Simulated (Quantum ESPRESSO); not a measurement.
## Energy of AlCu along an even scaling of the cell

System: AlCu (P-1, 10 atoms in the cell).
Method: Kohn-Sham DFT of a periodic cell, PBE, SSSP 1.3 efficiency PBE, no spin polarisation (Quantum ESPRESSO 7.5).

The 7 runs differ only in the geometry, by an even scaling of the cell at fixed fractional positions. The structure derives from a Materials Project entry.

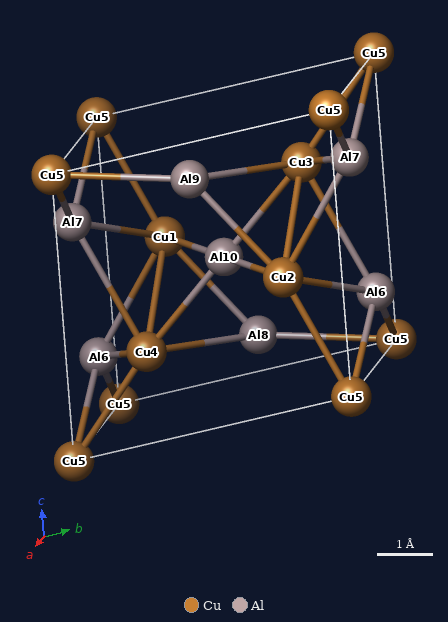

Figure 1. The structure of run 4 (ball-and-stick view of the cell of the calculation, seen slightly off an axis; atoms are numbered from 1 in the order of the input). An atom can appear more than once, as a periodic image.

### Input of run 4
```
&CONTROL
  calculation = 'scf'
  prefix = 'pwscf'
  outdir = './tmp'
  pseudo_dir = './pseudo'
  tstress = .true.
  disk_io = 'nowf'
/
&SYSTEM
  ibrav = 0
  nat = 10
  ntyp = 2
  ecutwfc = 55
  ecutrho = 440
  nbnd = 46
  occupations = 'smearing'
  smearing = 'fd'
  degauss = 0.00367493
/
&ELECTRONS
  conv_thr = 2d-09
  electron_maxstep = 120
  mixing_beta = 0.5
/
ATOMIC_SPECIES
Cu    63.5460 Cu.paw.z_11.ld1.psl.v1.0.0-low.upf
Al    26.9815 Al.pbe-n-kjpaw_psl.1.0.0.UPF
CELL_PARAMETERS angstrom
   4.0557218394    0.0000000000    0.0000000000
   2.0103045806    5.9866617049    0.0000000000
   2.0213045388    2.0893196188    5.6168710130
ATOMIC_POSITIONS crystal
Cu     0.1090464200    0.2274545600    0.5543746400
Cu     0.8909535800    0.7725454400    0.4456253600
Cu     0.2603027900    0.7584930400    0.7241683700
Cu     0.7396972100    0.2415069600    0.2758316300
Cu     0.0000000000    0.0000000000    0.0000000000
Al     0.3768320900    0.0062290800    0.2394082900
Al     0.6231679100    0.9937709200    0.7605917100
Al     0.1548502900    0.5395164400    0.1504225900
Al     0.8451497100    0.4604835600    0.8495774100
Al     0.5000000000    0.5000000000    0.5000000000
K_POINTS automatic
7 5 5 0 0 0
```

Command:
```bash
OMP_NUM_THREADS=1 mpirun -n 2 pw.x -nk 2 -in pw.in > pw.out
```

Lattice vectors (Å) and fractional positions of run 4:
```
   4.055722    0.000000    0.000000
   2.010305    5.986662    0.000000
   2.021305    2.089320    5.616871
Cu  0.109046  0.227455  0.554375
Cu  0.890954  0.772545  0.445625
Cu  0.260303  0.758493  0.724168
Cu  0.739697  0.241507  0.275832
Cu  0.000000  0.000000  0.000000
Al  0.376832  0.006229  0.239408
Al  0.623168  0.993771  0.760592
Al  0.154850  0.539516  0.150423
Al  0.845150  0.460484  0.849577
Al  0.500000  0.500000  0.500000
```

Run 6 differs from it as follows:
```diff
-   4.0557218394    0.0000000000    0.0000000000
-   2.0103045806    5.9866617049    0.0000000000
-   2.0213045388    2.0893196188    5.6168710130
+   4.1090927209    0.0000000000    0.0000000000
+   2.0367589904    6.0654426038    0.0000000000
+   2.0479037015    2.1168138194    5.6907856869
```

### Results, with one run withheld

| run | volume per atom (Å³) | free energy per atom, from the lowest run given (meV) | pressure (GPa) |
| --- | --- | --- | --- |
| 1 | 12.820 | 49.30 | 13.45 |
| 2 | 13.092 | 29.04 | 9.94 |
| 3 | 13.365 | 14.45 | 6.80 |
| 4 | 13.638 | 4.94 | 3.98 |
| 5 | 13.911 | 0.00 | 1.45 |
| 6 | 14.183 | ? | ? |
| 7 | 14.456 | 1.97 | −2.86 |

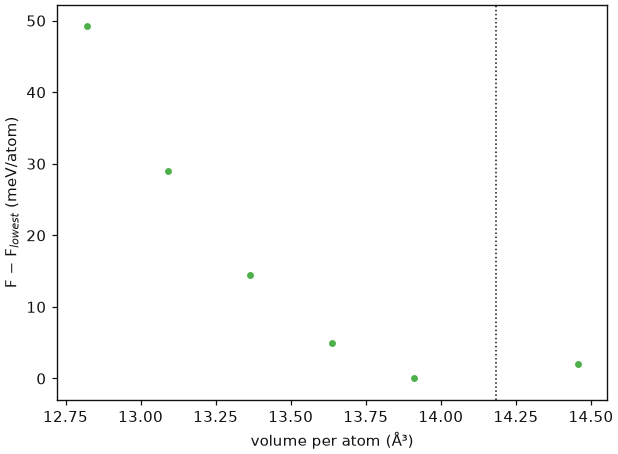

Figure 2. Free energy per atom of the runs given; the dotted line marks run 6.

What should run 6 give?

A cubic polynomial in V^(−2/3) (the Birch–Murnaghan form), fitted to the 6 runs given, misses them by at most 0.01 meV per atom. With x = V^(−2/3) − 0.17612 Å⁻², it reads F = 8.1324 + 3792.3 x + 3.9821e+05 x² + 8.1249e+05 x³ (meV per atom). At run 6 it gives −0.84 meV per atom, and the run itself gives −0.86. The slope of the fit gives a pressure −dF/dV of −0.61 GPa there, and the run prints −0.83 GPa. The two needn't agree exactly: the fit is approximate, and the printed stress is taken on a finite basis. The fit has its minimum at 14.106 Å³ per atom, where V d²F/dV² gives 114 GPa. Cell shape and fractional positions are held, so this is the stiffness under even scaling; the relaxed bulk modulus wasn't computed.

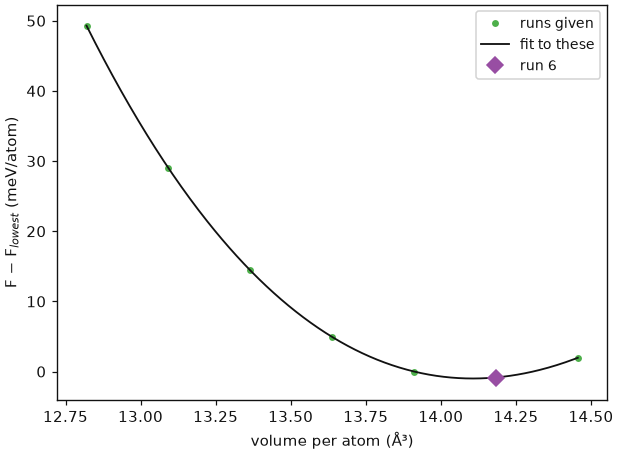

Figure 3. The fit and the withheld run.

### Some lines of the output (run 6)
```
[...]
     total energy              =   -1263.15731252 Ry
     total energy              =   -1263.15797740 Ry
     total energy              =   -1263.15820691 Ry
     total energy              =   -1263.15840600 Ry
     total energy              =   -1263.15845772 Ry
     total energy              =   -1263.15846387 Ry
     total energy              =   -1263.15846416 Ry
     total energy              =   -1263.15846443 Ry
     total energy              =   -1263.15846446 Ry
     the Fermi energy is    10.1593 ev
!    total energy              =   -1263.15846446 Ry
     The total energy is F=E-TS. E is the sum of the following terms:
     Computing stress (Cartesian axis) and pressure
          total   stress  (Ry/bohr**3)                   (kbar)     P=       -8.27
```

Cost: 7 timed runs behind this (PBE single point; inputs of 10 atoms) took 3.8 to 4.7 min of wall time each (median 4.4 min), on 2 MPI ranks of Intel Xeon 6975P-C (Granite Rapids). The hosts were shared with other jobs.
